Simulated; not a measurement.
AgBiS2: several calculations on one system

Part 1: A change

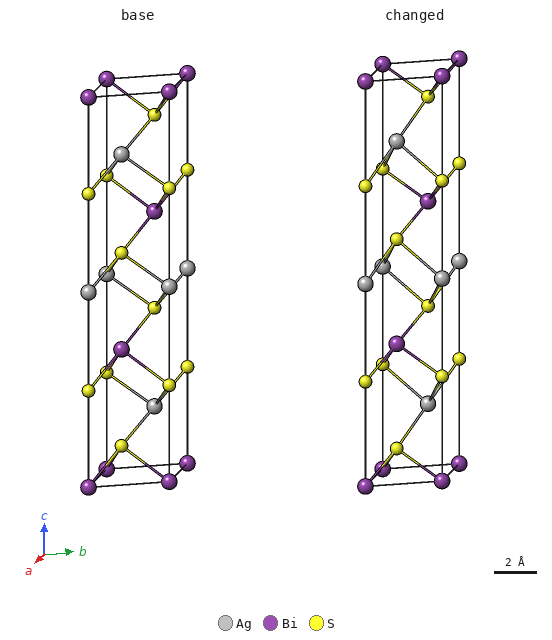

Left: a symmetric starting cell of AgBiS2. Right: the same structure after one change, at the same scale. The picture is a ball-and-stick view of the conventional cell (3 times the calculation's cell), seen slightly off an axis. Lengths and directions refer to the drawn axes.

Level of theory: DFT PBEsol, scalar-relativistic, plane waves, PAW. (plane-wave cutoff 420 eV; k-point mesh 12 × 12 × 12; occupations gaussian; smearing width 0.05 eV; no spin polarisation)

Q: What was changed?

A: The cell is strained by +3.8 % along c and −5.2 % across it (volume −6.6 %) and the S atoms are displaced by 0.22 Å relative to the cell. No relaxation follows. The starting cell wasn't computed here and needn't be at equilibrium, so the pressure needn't be due to the change alone.

Q: How do the computed properties respond?

A: Some distances before and after: Bi–S 2.857 → 2.668 Å, Ag–S 2.801 → 2.870 Å. The space group stays R-3m (No. 166). The pressure is 7.0 GPa (not all of it need come from the change, since the unchanged cell can be under pressure at this level too). The principal stresses (compression positive) are 4.4 GPa along c and 8.2 GPa across it. The largest forces, 2.1 eV/Å, act on 2 S atoms of the calculation's cell. The forces point straight back along the displacements (cosine −1.00).

Part 2: A change

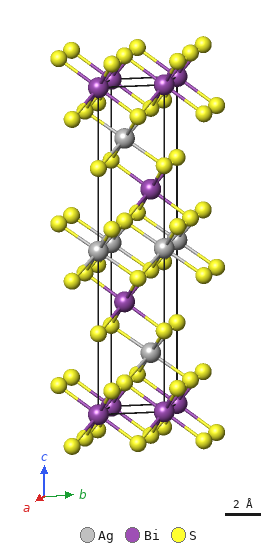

The starting point is a symmetric starting cell of AgBiS₂. Style: ball-and-stick. Shown: the conventional cell (3 times the calculation's cell), slightly off an axis. Lengths and directions refer to the drawn axes.

Level of theory: DFT r2SCAN, scalar-relativistic, plane waves, PAW. Set-up: plane-wave cutoff 500 eV; k-point mesh 12 × 12 × 12; occupations gaussian; smearing width 0.05 eV; no spin polarisation.

Now this is done to it. The cell is strained by +4.2 % along c and +1.2 % across it (volume +6.6 %) and the S atoms are displaced by 0.04 Å relative to the cell. No relaxation follows. The starting cell wasn't computed here and needn't be at equilibrium, so the pressure needn't be due to the change alone.

What is the effect?

The pressure is −4.5 GPa (not all of it need come from the change, since the unchanged cell can be under pressure at this level too). The principal stresses (compression positive) are −4.8 GPa along c and −4.4 GPa across it. The largest forces, 0.098 eV/Å, act on 2 S atoms of the calculation's cell. The forces point along the displacements, not back (cosine 1.00). Some distances before and after: Ag–S 2.801 → 2.885 Å, Bi–S 2.857 → 2.894 Å. The space group stays R-3m (No. 166).

Drawn alike, the variant:

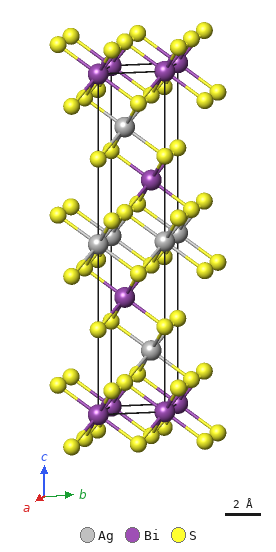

Part 3: Distortion

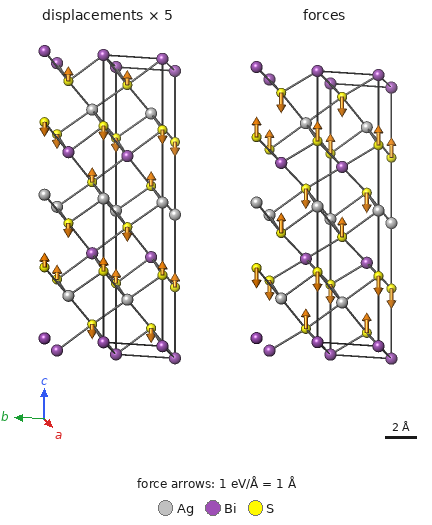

Left: a symmetric starting cell of AgBiS₂, with orange arrows for the displacements applied to it (without the part that the change of the cell carries along). Right: the displaced structure with the computed forces. Besides, the cell is strained by −5.6 % along c and +3.4 % across it (volume +0.8 %). Style: ball-and-stick. Shown: the conventional cell (3 times the calculation's cell), repeated 1 × 2 × 1 with one cell outlined, from a free direction. Lengths and directions refer to the drawn axes.

Level of theory: DFT PBEsol, scalar-relativistic, plane waves, PAW. Settings: plane-wave cutoff 420 eV; k-point mesh 12 × 12 × 12; occupations gaussian; smearing width 0.05 eV; no spin polarisation.

### How do the forces relate to the distortion?

The S atoms are displaced by 0.20 Å relative to the cell. No relaxation follows. The starting cell wasn't computed here and needn't be at equilibrium, so the pressure needn't be due to the change alone. Among the bonded contacts that change: Ag–S 2.801 → 2.930 Å, Bi–S 2.857 → 2.768 Å. The space group stays R-3m (No. 166). The pressure is −1.5 GPa (not all of it need come from the change, since the unchanged cell can be under pressure at this level too). The principal stresses (compression positive) are 0.4 GPa along c and −2.5 GPa across it. The largest forces, 1.4 eV/Å, act on 2 S atoms of the calculation's cell. The forces point straight back along the displacements (cosine −1.00).

Wall-clock times with 4 atoms in the input: PBEsol single point (2 runs), 23 to 24 s each; r2SCAN single point, 61 s. They ran on one thread (processor not recorded). Each time covers all that its run computed. The program was a development build.
